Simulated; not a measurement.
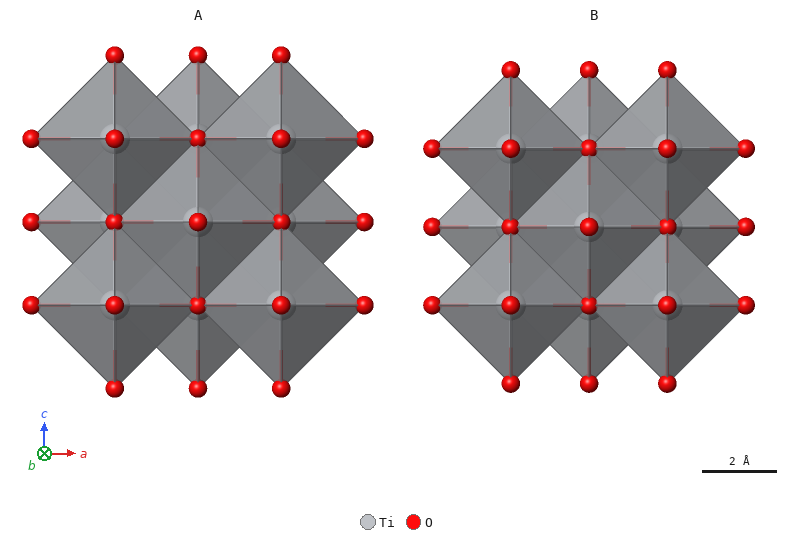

Two geometries of solid TiO (a generated structure, set up in Fm-3m) (coarse preliminary run), drawn at one scale. One is the start of a relaxation, the other its converged end. The picture is a polyhedral view of the conventional cell (4 times the calculation's cell), seen along the b axis. Lengths and directions refer to the drawn axes.

Theory: DFT r2SCAN, scalar-relativistic, plane waves, PAW. Settings: plane-wave cutoff 500 eV; k-point mesh 8 × 8 × 8; occupations gaussian; smearing width 0.1 eV; collinear spin; cell and atoms relaxed; force threshold 0.05 eV/Å; at most 60 steps.

Which geometry has the lower energy?

Structure B is the relaxed one. Case: S → O, Zr → Ti on all its sites, cell and atoms relaxed. No atom moves by more than 0.005 Å relative to the cell. The volume changes by −16.7 %, with a = b = c 4.529 → 4.262 Å (−5.9 %). Some distances before and after: Ti–Ti 3.202 → 3.013 Å, O–Ti 2.264 → 2.131 Å. The space group stays Fm-3m (No. 225). After 3 accepted moves (4 points after the start) the energy has fallen by 203 meV per atom. All forces vanish by symmetry, so only the cell relaxes. The pressure goes from −27.81 to −0.17 GPa. The SCF was repeated once at an unchanged geometry on a basis and grid sized afresh for the cell, which shifted the energy by 1.8 meV per atom at most.

Cost: the r2SCAN cell relaxation behind this (2 atoms in its input) took 24 s of wall time on one thread of Arm Neoverse V2, with a peak memory of 0.37 GiB. The command was `dft run input.yaml --threads 1 --pin off --max-ram 2560MiB --backend cpu --events-out ev --progress --plain --runs-dir out`. The host was shared with other jobs. The program was a development build.
